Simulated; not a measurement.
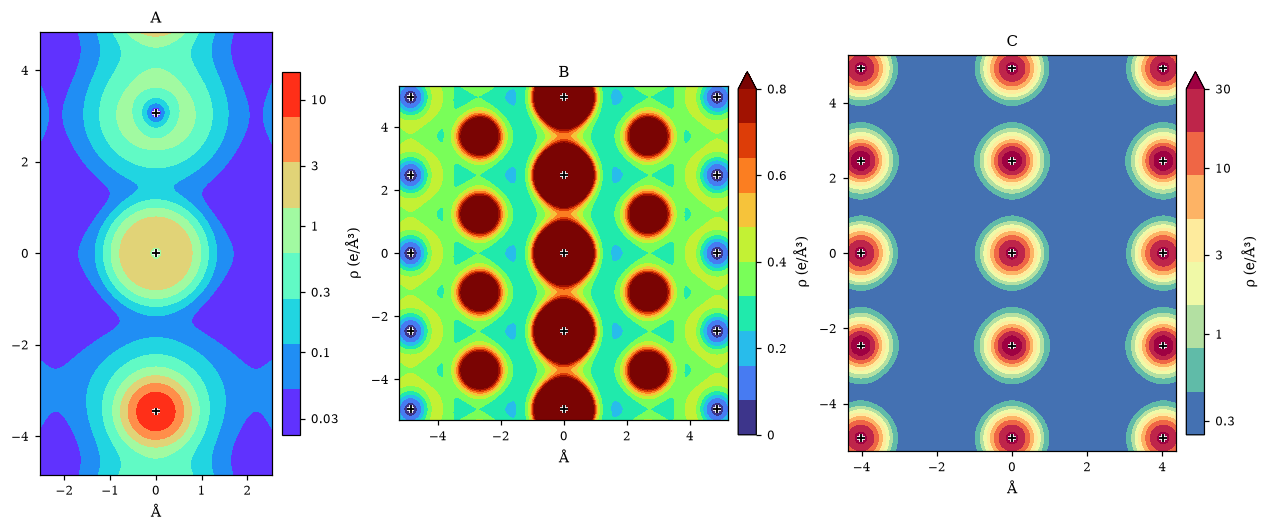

The valence pseudo-density of 3 systems, each on a plane through atoms (crosses mark nuclei in the plane).

These are results of an electronic-structure code, DFT r2SCAN, scalar-relativistic, plane waves, PAW, not measurements.

System 1: Si3Mo5, the (100) plane of the conventional cell. Space group I4/mcm; changed on purpose from its base cell (volume × 1.03, shape and atoms relaxed); computed pressure about −7 GPa in this cell; computed without spin polarisation.

```
Si Mo
1.0
     9.72881    0.00000    0.00000
     0.00000    9.72881    0.00000
     0.00000    0.00000    4.95063
Si Mo
12 20
Direct
  0.00000 0.00000 0.75000
  0.50000 0.50000 0.25000
  0.00000 0.00000 0.25000
  0.50000 0.50000 0.75000
  0.66692 0.16692 0.00000
  0.16692 0.66692 0.50000
  0.33308 0.16692 0.50000
  0.83308 0.66692 0.00000
  0.33308 0.83308 0.00000
  0.83308 0.33308 0.50000
  0.16692 0.33308 0.00000
  0.66692 0.83308 0.50000
  0.50000 0.00000 0.25000
  0.00000 0.50000 0.75000
  0.00000 0.50000 0.25000
  0.50000 0.00000 0.75000
  0.07690 0.22409 0.50000
  0.57690 0.72409 0.00000
  0.27591 0.57690 0.00000
  0.77591 0.07690 0.50000
  0.42310 0.27591 0.00000
  0.92310 0.77591 0.50000
  0.72409 0.42310 0.00000
  0.22409 0.92310 0.50000
  0.07690 0.77591 0.00000
  0.57690 0.27591 0.50000
  0.27591 0.42310 0.50000
  0.77591 0.92310 0.00000
  0.92310 0.22409 0.00000
  0.42310 0.72409 0.50000
  0.22409 0.07690 0.00000
  0.72409 0.57690 0.50000
```

System 2: Fe3Co, the (101) plane of the conventional cell. Space group P4/mmm; a cell that goes back to a database of computed crystals (as listed there, or changed since), not necessarily the ambient phase; spin-polarised.

```
CELL_PARAMETERS angstrom
4.02358 0.00000 0.00000
0.00000 4.02358 0.00000
0.00000 0.00000 2.82771
ATOMIC_POSITIONS crystal
Fe 0.50000 0.50000 0.00000
Fe 0.50000 0.00000 0.50000
Fe 0.00000 0.50000 0.50000
Co 0.00000 0.00000 0.00000
```

System 3: SrSnP, the (010) plane of the conventional cell. Space group P4/nmm; a cell that goes back to a database of computed crystals (as listed there, or changed since), not necessarily the ambient phase.

```
Sr Sn P
1.0
     4.38119    0.00000    0.00000
     0.00000    4.38119    0.00000
     0.00000    0.00000    8.98224
Sr Sn P
2 2 2
Direct
  0.00000 0.50000 0.66688
  0.50000 0.00000 0.33312
  0.50000 0.00000 0.94798
  0.00000 0.50000 0.05202
  0.00000 0.50000 0.32564
  0.50000 0.00000 0.67436
```

### Match each panel to its system.

Panel A is system 3, SrSnP: the plane holds Sr, Sn and P. Sr–P (3.07 Å): ρ at the midpoint is about 0.14 e/Å³. Panel B is system 1, Si3Mo5: the plane holds Si and Mo. Si–Si (2.48 Å): ρ at the midpoint is about 0.4 e/Å³. Panel C is system 2, Fe3Co: the plane holds Fe and Co. Fe–Co (2.46 Å): ρ is about 0.35 e/Å³ halfway.

Wall time of the runs: r2SCAN relaxation (6 atoms), 65 s on 2 threads of Arm Neoverse V2; r2SCAN fixed-volume relaxation (16 atoms), 2.6 min on 4 threads of Intel Xeon at 2.7 GHz; r2SCAN single point (4 atoms), 6.2 min on one thread of Intel Xeon at 2.5 GHz (Skylake/Cascade Lake). Launch command of the longest: `dft run input.yaml --threads 1 --pin off --max-ram 2560MiB --backend cpu --events-out ev --progress --plain --runs-dir out`. This isn't a like-for-like benchmark. The hosts were shared with other jobs. The program was a development build.
